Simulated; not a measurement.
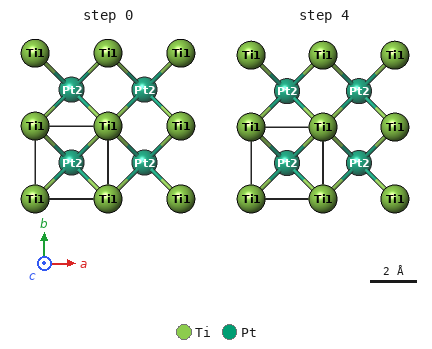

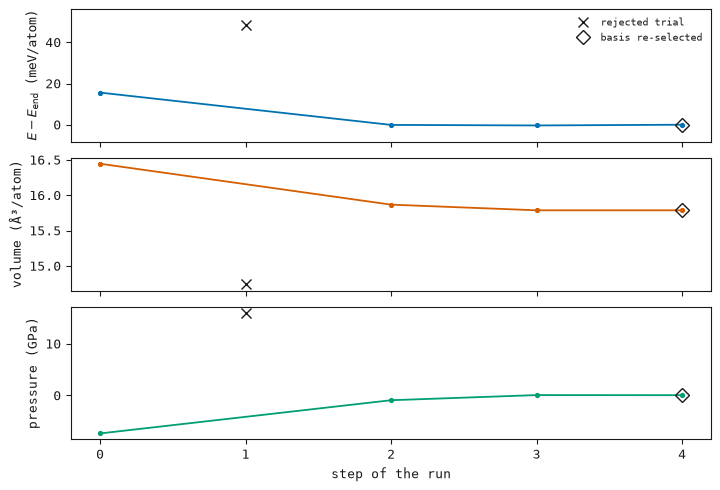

First and last geometry of a relaxation of a crystal of TiPt (a generated structure, set up in Pm-3m), with the history of the run. A ball-and-stick model of the cell of the calculation, repeated 2 × 2 × 1 with one cell outlined, seen along the c axis.

Case: Hf → Ti on all its sites, cell and atoms relaxed.

All numbers below come from DFT r2SCAN, scalar-relativistic, plane waves, PAW.

The input:
```yaml
crystal:
  lattice:
    - [3.2039893209, 0.0, 0.0]
    - [0.0, 3.2039893209, 0.0]
    - [0.0, 0.0, 3.2039893209]
  atoms:
    - { symbol: Ti, position: [0.0, 0.0, 0.0] }
    - { symbol: Pt, position: [0.5, 0.5, 0.5] }
basis:
  ecutwfc: 500
kpoints:
  mp_grid: { grid: [14, 14, 14] }
hamiltonian:
  xc: r2scan
scf:
  occupations: { method: gaussian, width: 0.1 }
output:
  forces: true
  stress: true
  eigenvalues: true
relax:
  adjacent_minimum: "off"
  f_tol: 0.01
  max_steps: 60
  cell: { stress_tol: 0.1 }
```

> Did the run converge, and what did it change?

It converged. Over 2 accepted moves (4 points after the start) the energy falls by 15.6 meV per atom. All forces vanish by symmetry, so only the cell relaxes. The pressure goes from −7.35 to 0.05 GPa. The line search rejected the trial step at point 1 of the run. The SCF was repeated once at an unchanged geometry on a basis and grid sized afresh for the cell, which shifted the energy by 0.4 meV per atom at most. No atom moves by more than 0.005 Å relative to the cell. The volume changes by −4.0 %, with a = b = c 3.204 → 3.161 Å (−1.4 %). Some distances before and after: Ti1–Ti1 3.204 → 3.161 Å, Ti1–Pt2 2.775 → 2.737 Å. The space group stays Pm-3m (No. 221). The run took about 50 core-seconds on a shared host.

```csv
step,"E − E(0), meV/atom","pressure, GPa","volume, Å³/atom",note
0,0.00,-7.35,16.445,
1,32.89,16.01,14.738,rejected
2,-15.67,-0.93,15.867,
3,-15.94,0.07,15.787,
4,-15.58,0.05,15.787,"same geometry, new basis"
```
